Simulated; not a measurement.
Geometry relaxation of MoW$_{15}$Se$_{32}$ (part 3 of 3)

The same run, continued: MoW$_{15}$Se$_{32}$ (defect cell, 48 atoms in the cell); DFT PBE, scalar-relativistic, plane waves, PAW, spin-polarised; cutoff 420 eV, 1×1×1 k-mesh, Gaussian smearing of 0.05 eV, collinear spins. The structure derives from a Materials Project entry.

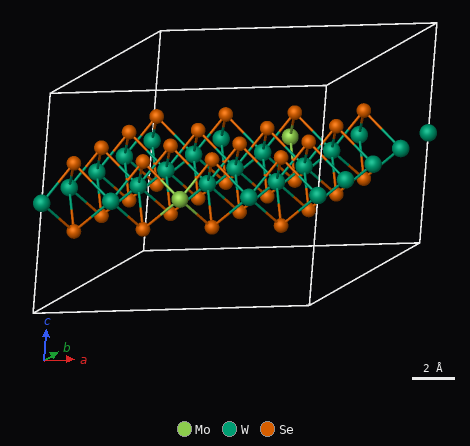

Figure 1. The geometry at step 3 of the log (ball-and-stick view of the cell of the calculation, with the vacuum cut short, seen slightly off an axis).

**Output, continued**
```
--- Relaxed structure (4 steps of the walk, 3 accepted, 0 SCFs on fresh bases) ---
  F+E_penalty+E_count = -335766.92580308 eV   max|allowed force component| = 4.200e-3 eV/Å
  atoms:
    - { symbol: Mo, position: [0.49992047374627924, 0.00017549788870675285, 9.38560310949357e-5] }
    - { symbol: W, position: [0.5002477345306048, 0.25000483263535134, 9.321108853723317e-5] }
    - { symbol: W, position: [0.7497569622047122, 0.0004944560600402332, 9.680751926468256e-5] }
    - { symbol: W, position: [-6.647995193132282e-5, 0.00014923979199137394, 9.21580292124404e-5] }
    - { symbol: W, position: [-0.00016291109003810367, 0.250211105094305, 9.361777433453385e-5] }
    - { symbol: W, position: [-6.59687136321252e-5, 0.5001791830297945, 8.905496895064878e-5] }
    - { symbol: W, position: [-0.00015604239409255927, 0.7502083857674274, 9.083445622504793e-5] }
    - { symbol: W, position: [0.249765429198547, 0.000497836010749861, 8.952672154455068e-5] }
    - { symbol: W, position: [0.24976296656281277, 0.2500043254672189, 8.795724446296979e-5] }
    - { symbol: W, position: [0.2499636093444996, 0.5000937761516391, 8.540751444786256e-5] }
    - { symbol: W, position: [0.49990226537547156, 0.5001850358140081, 9.005357782129045e-5] }
    - { symbol: W, position: [0.500247759360757, 0.7500174479008856, 9.585800668055126e-5] }
    - { symbol: W, position: [0.749962261795718, 0.25020733734497386, 9.792487513442876e-5] }
    - { symbol: W, position: [0.7499680692222725, 0.500088575832034, 9.332337456298992e-5] }
    - { symbol: W, position: [0.7497589585170343, 0.7500158800814808, 9.389648154386253e-5] }
    - { symbol: W, position: [0.2499693977840487, 0.7502143373498881, 8.867520120204637e-5] }
    - { symbol: Se, position: [0.8332944048860941, 0.10876846642104318, 0.8994373863897092] }
    - { symbol: Se, position: [0.33319667945820025, 0.10865125120207988, 0.8996217515044436] }
    - { symbol: Se, position: [0.33337353722817276, 0.35841156458876466, 0.8995538891531029] }
    - { symbol: Se, position: [0.33325012892725997, 0.6086670922231694, 0.8994690656684023] }
    - { symbol: Se, position: [0.5832903982579868, 0.10864818073879137, 0.8996301525021991] }
    - { symbol: Se, position: [0.5833583854886524, 0.3587090463692158, 0.899436660750908] }
    - { symbol: Se, position: [0.833249390795517, 0.3586698265565753, 0.8994218976590028] }
    - { symbol: Se, position: [0.833293539887192, 0.6085314375654673, 0.8994332647843833] }
    - { symbol: Se, position: [0.8330335133338898, 0.858752605914654, 0.89955785961183] }
    - { symbol: Se, position: [0.08311165613670934, 0.10877236098601425, 0.8994334249946261] }
    - { symbol: Se, position: [0.08310976805260539, 0.35870596566867974, 0.899430162419451] }
    - { symbol: Se, position: [0.08325942858603941, 0.608660950518159, 0.8994705200501534] }
    - { symbol: Se, position: [0.0832625981509394, 0.8586515877207037, 0.8994743205010447] }
    - { symbol: Se, position: [0.33337501112515616, 0.85875450481425, 0.8995536629543516] }
    - { symbol: Se, position: [0.5833630909882824, 0.6085314542517346, 0.8994354900903225] }
    - { symbol: Se, position: [0.5832877983218312, 0.8585644014775358, 0.8996314499530436] }
    - { symbol: Se, position: [0.833299082862567, 0.058435885822230665, 0.10075738611493075] }
    - { symbol: Se, position: [0.33319204636833505, 0.058425071837754854, 0.10055801562180594] }
    - { symbol: Se, position: [0.33336301242007327, 0.30815237531228573, 0.10062089015579426] }
    - { symbol: Se, position: [0.33324717208969556, 0.5583571807582064, 0.10070306637393396] }
    - { symbol: Se, position: [0.5832850404399916, 0.05841807994507674, 0.10056196112262966] }
    - { symbol: Se, position: [0.5833515193053953, 0.30838398616571167, 0.10075201599851494] }
    - { symbol: Se, position: [0.833250848577062, 0.3083362968086085, 0.10076829888601675] }
    - { symbol: Se, position: [0.8332998482001728, 0.5581986286555574, 0.10075164533453605] }
    - { symbol: Se, position: [0.8330388799595714, 0.8084793190658319, 0.10063091233565787] }
    - { symbol: Se, position: [0.08311685399624158, 0.05844057908815756, 0.10075131513221852] }
    - { symbol: Se, position: [0.08311408984633237, 0.30837732683588565, 0.10074948179178234] }
    - { symbol: Se, position: [0.08326553881673127, 0.5583484377312028, 0.10070396613585347] }
    - { symbol: Se, position: [0.08326724116139067, 0.8083373071721344, 0.10070345838696805] }
    - { symbol: Se, position: [0.3333658399027864, 0.8084876862403934, 0.10062805607417152] }
    - { symbol: Se, position: [0.5833612088028486, 0.5581976537817125, 0.10075133691932076] }
    - { symbol: Se, position: [0.5832881263332121, 0.808332065341916, 0.10056248596386826] }
--- Löwdin populations: 48 sites ---
  site symbol       q [e]    m [muB]
     0     Mo     13.8061     0.0000
     1      W     13.5936     0.0000
     2      W     13.5936     0.0000
     3      W     13.6038    -0.0000
     4      W     13.6035    -0.0000
     5      W     13.6038    -0.0000
     6      W     13.6036    -0.0000
     7      W     13.5936     0.0000
     8      W     13.5936     0.0000
     9      W     13.6036    -0.0000
    10      W     13.6038    -0.0000
    11      W     13.5936     0.0000
    12      W     13.6035    -0.0000
    13      W     13.6035    -0.0000
    14      W     13.5936     0.0000
    15      W     13.6036    -0.0000
    16     Se     16.0932    -0.0000
    17     Se     16.0802    -0.0000
    18     Se     16.0942    -0.0000
    19     Se     16.0948     0.0000
    20     Se     16.0802    -0.0000
    21     Se     16.0932    -0.0000
    22     Se     16.0938    -0.0000
    23     Se     16.0932    -0.0000
    24     Se     16.0941    -0.0000
    25     Se     16.0932    -0.0000
    26     Se     16.0933    -0.0000
    27     Se     16.0948     0.0000
    28     Se     16.0948     0.0000
    29     Se     16.0942    -0.0000
    30     Se     16.0932    -0.0000
    31     Se     16.0802    -0.0000
    32     Se     16.0933    -0.0000
    33     Se     16.0802    -0.0000
    34     Se     16.0941    -0.0000
    35     Se     16.0948     0.0000
    36     Se     16.0802    -0.0000
    37     Se     16.0932    -0.0000
    38     Se     16.0938    -0.0000
    39     Se     16.0933    -0.0000
    40     Se     16.0942    -0.0000
    41     Se     16.0933    -0.0000
    42     Se     16.0932    -0.0000
    43     Se     16.0948     0.0000
    44     Se     16.0948     0.0000
    45     Se     16.0942    -0.0000
    46     Se     16.0933    -0.0000
    47     Se     16.0803    -0.0000
  spilling = 0.004454 (of n_electrons = 736.000000)
settings of this run that can trade accuracy for cost: output.eigenvalues: false. Do not mix this run's numbers with those of runs without the same settings; the input reference describes each key
```

**Trajectory as extended XYZ (Å, eV, eV/Å), 4 frames, from step=1 to step=4**
```
48
Lattice="-6.6359 11.4937 0.0000 6.6359 11.4937 0.0000 1.6590 2.8734 -16.6581" Properties=species:S:1:pos:R:3:forces:R:3 step=1 energy=-335766.66359
Mo   -3.3359    5.8059    0.0073    0.6983  -1.4512  -0.8883
W    -1.6590    8.6203    0.0000    0.5834   0.4022  -0.2380
W    -4.9769    8.6203    0.0000    0.0053   0.1798  -0.1229
W     0.0000    0.0000    0.0000   -0.0161  -0.0018  -0.0029
W     1.6590    2.8734    0.0000    0.0090   0.0097  -0.0129
W     3.3179    5.7468    0.0000    0.0052   0.0004  -0.0017
W     4.9769    8.6203    0.0000    0.0164   0.0052  -0.0050
W    -1.6590    2.8734    0.0000    0.0082  -0.2343  -0.4364
W     0.0000    5.7468    0.0000    0.1198  -0.0181  -0.0789
W     1.6590    8.6203    0.0000   -0.0064   0.0085  -0.0031
W     0.0000   11.4937    0.0000    0.0273  -0.0050   0.0009
W     1.6590   14.3671    0.0000    0.0378  -0.0511   0.0254
W    -3.3179   11.4937    0.0000   -0.0306   0.0150  -0.0045
W    -1.6590   14.3671    0.0000   -0.0050   0.0169   0.0097
W     0.0000   17.2405    0.0000   -0.0897   0.0189   0.2700
W     3.3179   11.4937    0.0000   -0.0026   0.0028  -0.0055
Se   -3.3179   13.4093  -14.9959    0.0027  -0.0122   0.2725
Se    0.0013    7.6220  -15.0314   -0.1172   0.6081   0.6125
Se    1.6590   10.5359  -14.9959    0.0249  -0.0578   0.2946
Se    3.3179   13.4093  -14.9959   -0.0015   0.0005   0.2467
Se   -1.6205   10.5322  -15.0718   -0.4835   0.4007   1.7084
Se    0.0000   13.4093  -14.9959   -0.0017   0.0317   0.2847
Se   -1.6590   16.2827  -14.9959    0.0000  -0.0023   0.2479
Se    0.0000   19.1561  -14.9959    0.0270  -0.0109   0.2657
Se    1.6590   22.0295  -14.9959    0.0329  -0.0258   0.2890
Se    1.6590    4.7890  -14.9959    0.0165  -0.0137   0.2580
Se    3.3179    7.6624  -14.9959   -0.0013  -0.0051   0.2630
Se    4.9769   10.5359  -14.9959   -0.0022  -0.0050   0.2541
Se    6.6359   13.4093  -14.9959    0.0033   0.0049   0.2488
Se    4.9769   16.2827  -14.9959    0.0089  -0.0177   0.2479
Se    1.6590   16.2827  -14.9959   -0.0066   0.0244   0.2663
Se    3.3687   19.1580  -15.0154   -0.5404   0.0821   0.5422
Se   -4.9769   10.5359   -1.6622   -0.0124   0.0186  -0.2510
Se   -1.6505    4.8063   -1.6687   -0.2643  -0.0312  -0.0270
Se    0.0000    7.6624   -1.6622    0.0524  -0.0186  -0.2540
Se    1.6590   10.5359   -1.6622   -0.0050   0.0002  -0.2447
Se   -3.2908    7.6905   -1.6358   -0.3658  -0.0341  -0.9040
Se   -1.6590   10.5359   -1.6622    0.0098   0.0643  -0.2667
Se   -3.3179   13.4093   -1.6622    0.0026  -0.0026  -0.2437
Se   -1.6590   16.2827   -1.6622   -0.0193   0.0021  -0.2466
Se    0.0000   19.1561   -1.6622    0.0017  -0.0194  -0.2545
Se    0.0000    1.9156   -1.6622    0.0230   0.0068  -0.2637
Se    1.6590    4.7890   -1.6622    0.0106  -0.0041  -0.2428
Se    3.3179    7.6624   -1.6622   -0.0006  -0.0064  -0.2523
Se    4.9769   10.5359   -1.6622    0.0017  -0.0004  -0.2442
Se    3.3179   13.4093   -1.6622   -0.0098   0.0386  -0.2547
Se    0.0000   13.4093   -1.6622   -0.0253  -0.0022  -0.2647
Se    1.6373   16.2857   -1.6321    0.2785   0.0882  -0.5934
48
Lattice="-6.6359 11.4937 0.0000 6.6359 11.4937 0.0000 1.6590 2.8734 -16.6581" Properties=species:S:1:pos:R:3:forces:R:3 step=2 energy=-335766.58408 accepted=F
Mo   -3.2979    5.6666   -0.0038   -0.5429   1.0543   0.2562
W    -1.7113    8.5871   -0.0103    0.2840  -0.0046   0.0851
W    -4.9512    8.6209   -0.0108   -0.2220  -0.3030   0.1024
W     0.0047    0.0086   -0.0001    0.0206  -0.0569   0.0059
W     1.6723    2.8791   -0.0015   -0.0074  -0.0227   0.0284
W     3.3280    5.7463    0.0034   -0.0225   0.0282  -0.0051
W     4.9951    8.6207    0.0015   -0.1178   0.0255   0.0001
W    -1.6403    2.8979    0.0051    0.0261  -0.0294   0.1444
W     0.0201    5.7230   -0.0186   -0.2606   0.0862   0.1652
W     1.6552    8.6195    0.0026    0.0385   0.0161  -0.0032
W    -0.0012   11.5081    0.0048   -0.0095  -0.0778  -0.0122
W     1.6559   14.4187   -0.0015   -0.1195  -0.2479   0.0163
W    -3.3297   11.5021    0.0006    0.1088  -0.0600   0.0014
W    -1.6620   14.3817    0.0020    0.0425  -0.0729  -0.0199
W    -0.0027   17.2383   -0.0137    0.1716   0.0315  -0.0313
W     3.3197   11.5136   -0.0042   -0.0058  -0.0421   0.0156
Se   -3.3186   13.4031  -14.9605    0.0327   0.0474  -0.3787
Se    0.0349    7.6967  -14.9290   -0.0321  -0.4400  -0.6480
Se    1.6424   10.5092  -14.9793   -0.0221   0.2029  -0.4118
Se    3.3217   13.4176  -14.9677   -0.0403  -0.0008  -0.3151
Se   -1.6961   10.4666  -14.9305    0.2808   0.2230  -0.9233
Se   -0.0110   13.3977  -14.9751   -0.0021  -0.0586  -0.3526
Se   -1.6548   16.2879  -14.9583    0.0076  -0.0141  -0.3188
Se    0.0134   19.1621  -14.9546   -0.1315   0.0213  -0.3970
Se    1.6880   22.0220  -14.9671   -0.1404   0.1344  -0.4456
Se    1.6748    4.7960  -14.9605   -0.0484  -0.0008  -0.3364
Se    3.3294    7.6602  -14.9578    0.0389   0.0131  -0.3869
Se    4.9844   10.5396  -14.9650   -0.0046   0.0224  -0.3216
Se    6.6373   13.4185  -14.9682   -0.0006  -0.0058  -0.3223
Se    4.9778   16.3091  -14.9736   -0.0105   0.0327  -0.2856
Se    1.6637   16.3105  -14.9638   -0.0069  -0.1138  -0.3510
Se    3.2631   19.1880  -14.9294    0.4466  -0.2814  -0.6821
Se   -4.9796   10.5440   -1.7015    0.0615  -0.0210   0.3373
Se   -1.6543    4.7721   -1.7131    0.2514  -0.0071   0.3374
Se   -0.0027    7.6544   -1.6905   -0.1213   0.0635   0.3048
Se    1.6559   10.5424   -1.6881   -0.0008   0.0241   0.3177
Se   -3.3589    7.5842   -1.7338    0.3485   0.2778   0.7937
Se   -1.6653   10.5404   -1.6838   -0.0368  -0.1358   0.3251
Se   -3.3109   13.4141   -1.6985   -0.0089  -0.0177   0.3236
Se   -1.6655   16.2853   -1.7064    0.0406  -0.0039   0.3515
Se    0.0148   19.1568   -1.7014   -0.0546   0.0898   0.3580
Se    0.0126    1.9275   -1.6962   -0.0564  -0.0470   0.3532
Se    1.6877    4.7820   -1.7085   -0.0523   0.0238   0.3340
Se    3.3250    7.6649   -1.6880   -0.0092   0.0411   0.3335
Se    4.9807   10.5412   -1.6912   -0.0208   0.0314   0.3108
Se    3.3200   13.4498   -1.6858    0.0105  -0.1545   0.3106
Se   -0.0010   13.4288   -1.6907    0.0493  -0.0282   0.3524
Se    1.6663   16.3067   -1.7413   -0.1524  -0.2427   0.6844
48
Lattice="-6.6359 11.4937 0.0000 6.6359 11.4937 0.0000 1.6590 2.8734 -16.6581" Properties=species:S:1:pos:R:3:forces:R:3 step=3 energy=-335766.92458
Mo   -3.3161    5.7503   -0.0018    0.0172  -0.0444  -0.0261
W    -1.6598    8.6225   -0.0014    0.0263   0.0190  -0.0124
W    -4.9726    8.6221   -0.0021   -0.0065   0.0168  -0.0027
W     0.0009    0.0012   -0.0013    0.0028  -0.0002  -0.0043
W     1.6612    2.8743   -0.0020    0.0038  -0.0045   0.0077
W     3.3196    5.7479   -0.0014   -0.0028   0.0074   0.0029
W     4.9788    8.6212   -0.0013    0.0031  -0.0028   0.0063
W    -1.6550    2.8770   -0.0011    0.0059  -0.0195  -0.0192
W     0.0013    5.7447   -0.0014    0.0167   0.0029   0.0027
W     1.6602    8.6210   -0.0007   -0.0019  -0.0002  -0.0008
W     0.0025   11.4951   -0.0009   -0.0032   0.0014  -0.0037
W     1.6589   14.3709   -0.0021   -0.0086  -0.0127   0.0070
W    -3.3168   11.4946   -0.0022    0.0091   0.0078   0.0097
W    -1.6579   14.3688   -0.0014    0.0003  -0.0073   0.0006
W     0.0025   17.2393   -0.0018   -0.0166  -0.0005   0.0113
W     3.3194   11.4964   -0.0008    0.0021  -0.0021   0.0002
Se   -3.3163   13.4109  -14.9842    0.0021   0.0037   0.0164
Se    0.0011    7.6628  -14.9901    0.0049   0.0165   0.0605
Se    1.6587   10.5358  -14.9848    0.0007  -0.0040   0.0126
Se    3.3200   13.4105  -14.9834   -0.0024   0.0022   0.0107
Se   -1.6557   10.5362  -14.9928   -0.0165   0.0209   0.1015
Se    0.0016   13.4115  -14.9841   -0.0048   0.0053   0.0174
Se   -1.6572   16.2832  -14.9843   -0.0013   0.0016   0.0139
Se    0.0012   19.1571  -14.9837    0.0008  -0.0036   0.0154
Se    1.6626   22.0300  -14.9851    0.0011  -0.0022   0.0104
Se    1.6619    4.7904  -14.9838    0.0021  -0.0032   0.0148
Se    3.3203    7.6621  -14.9837    0.0026   0.0000   0.0147
Se    4.9784   10.5365  -14.9835    0.0026   0.0015   0.0073
Se    6.6373   13.4108  -14.9838   -0.0003  -0.0018   0.0113
Se    4.9784   16.2871  -14.9847    0.0008  -0.0017   0.0098
Se    1.6599   16.2849  -14.9840   -0.0015  -0.0028   0.0138
Se    3.3225   19.1583  -14.9903   -0.0265  -0.0015   0.0577
Se   -4.9756   10.5377   -1.6775   -0.0015   0.0056  -0.0181
Se   -1.6571    4.7914   -1.6724   -0.0012  -0.0083  -0.0437
Se    0.0007    7.6621   -1.6753   -0.0029   0.0030  -0.0155
Se    1.6609   10.5371   -1.6760   -0.0010   0.0007  -0.0138
Se   -3.3148    7.6644   -1.6717   -0.0124   0.0061  -0.0687
Se   -1.6570   10.5380   -1.6771   -0.0003   0.0061  -0.0163
Se   -3.3158   13.4101   -1.6772   -0.0028   0.0015  -0.0188
Se   -1.6581   16.2837   -1.6773   -0.0003  -0.0040  -0.0171
Se    0.0028   19.1566   -1.6762    0.0028  -0.0011  -0.0135
Se    0.0027    1.9170   -1.6774    0.0004  -0.0041  -0.0141
Se    1.6613    4.7891   -1.6775    0.0032   0.0009  -0.0163
Se    3.3192    7.6633   -1.6767    0.0012   0.0021  -0.0099
Se    4.9777   10.5372   -1.6763    0.0021   0.0017  -0.0140
Se    3.3201   13.4128   -1.6759   -0.0017   0.0040  -0.0126
Se    0.0002   13.4109   -1.6772    0.0016  -0.0035  -0.0140
Se    1.6609   16.2851   -1.6715    0.0008  -0.0028  -0.0610
48
Lattice="-6.6359 11.4937 0.0000 6.6359 11.4937 0.0000 1.6590 2.8734 -16.6581" Properties=species:S:1:pos:R:3:forces:R:3 step=4 energy=-335766.92580
Mo   -3.3161    5.7482   -0.0016   -0.0002  -0.0001  -0.0002
W    -1.6604    8.6234   -0.0016   -0.0024  -0.0033   0.0001
W    -4.9719    8.6234   -0.0016    0.0019  -0.0031  -0.0001
W     0.0016    0.0012   -0.0015    0.0004   0.0003  -0.0005
W     1.6616    2.8742   -0.0016    0.0010  -0.0005   0.0002
W     3.3197    5.7484   -0.0015    0.0001  -0.0003  -0.0001
W     4.9795    8.6211   -0.0015   -0.0003   0.0003   0.0004
W    -1.6540    2.8767   -0.0015   -0.0015   0.0037  -0.0005
W     0.0017    5.7444   -0.0015   -0.0035  -0.0002   0.0001
W     1.6600    8.6212   -0.0014    0.0000   0.0000   0.0001
W     0.0020   11.4949   -0.0015   -0.0003   0.0002  -0.0002
W     1.6576   14.3704   -0.0016    0.0013   0.0035   0.0003
W    -3.3161   11.4959   -0.0016    0.0002   0.0013   0.0004
W    -1.6580   14.3680   -0.0016   -0.0006  -0.0010  -0.0002
W     0.0019   17.2382   -0.0016    0.0037  -0.0007  -0.0004
W     3.3197   11.4960   -0.0015    0.0001  -0.0005   0.0004
Se   -3.3157   13.4122  -14.9830   -0.0001   0.0005   0.0001
Se    0.0024    7.6634  -14.9860   -0.0037   0.0023  -0.0016
Se    1.6585   10.5359  -14.9849   -0.0002  -0.0005   0.0000
Se    3.3198   13.4106  -14.9835   -0.0004   0.0003  -0.0008
Se   -1.6572   10.5379  -14.9862    0.0003  -0.0042  -0.0009
Se    0.0014   13.4123  -14.9829   -0.0001   0.0003   0.0003
Se   -1.6571   16.2839  -14.9827   -0.0002   0.0004   0.0006
Se    0.0006   19.1563  -14.9829   -0.0005   0.0000  -0.0001
Se    1.6630   22.0296  -14.9850    0.0005  -0.0003  -0.0001
Se    1.6624    4.7899  -14.9829    0.0002  -0.0004  -0.0001
Se    3.3209    7.6625  -14.9828    0.0004   0.0002  -0.0003
Se    4.9787   10.5373  -14.9835    0.0002  -0.0001  -0.0005
Se    6.6376   13.4106  -14.9836    0.0002  -0.0001  -0.0005
Se    4.9787   16.2867  -14.9849   -0.0001   0.0002  -0.0004
Se    1.6591   16.2837  -14.9829    0.0000  -0.0006  -0.0001
Se    3.3192   19.1572  -14.9862    0.0035   0.0019  -0.0008
Se   -4.9747   10.5388   -1.6784   -0.0002   0.0005   0.0005
Se   -1.6565    4.7901   -1.6751   -0.0039   0.0017   0.0015
Se   -0.0004    7.6625   -1.6762   -0.0005  -0.0003  -0.0004
Se    1.6609   10.5372   -1.6775   -0.0003   0.0002   0.0001
Se   -3.3161    7.6645   -1.6752    0.0002  -0.0040   0.0014
Se   -1.6575   10.5388   -1.6783    0.0001   0.0005  -0.0001
Se   -3.3161   13.4106   -1.6786   -0.0003   0.0004  -0.0006
Se   -1.6584   16.2829   -1.6783   -0.0005  -0.0001   0.0003
Se    0.0040   19.1562   -1.6763    0.0004  -0.0003   0.0003
Se    0.0034    1.9165   -1.6783    0.0002  -0.0006   0.0003
Se    1.6620    4.7892   -1.6783    0.0005   0.0002   0.0002
Se    3.3197    7.6639   -1.6775    0.0003  -0.0002   0.0002
Se    4.9785   10.5372   -1.6775    0.0005   0.0002  -0.0001
Se    3.3198   13.4132   -1.6763   -0.0002   0.0005   0.0002
Se    0.0002   13.4102   -1.6783    0.0000  -0.0003   0.0002
Se    1.6602   16.2838   -1.6752    0.0036   0.0019   0.0017
```

**Summary**

| quantity | value |
| --- | --- |
| outcome | converged |
| electrons treated | 736 |
| free energy | −335766.9258 eV |
| Fermi energy | 2.457 eV |
| net moment of the cell | 0.00 μB |
| integrated absolute moment | 0.00 μB |
| final volume | 2541.05 Å³ |
| largest force (length of the vector) at the end | 0.005 eV/Å |
| hardware | 8 threads of Arm Neoverse V2, 24 GiB of memory available, shared host |
| wall time | 2.1 min (CPU time 16 min) |
| peak memory | 5.7 GiB |

**Notes**

Warnings of the run: starting moments were lost or changed. Spin–orbit coupling is left out, which matters for W. The k-point mesh may be coarse for a cell of this size, so the results may not be converged.
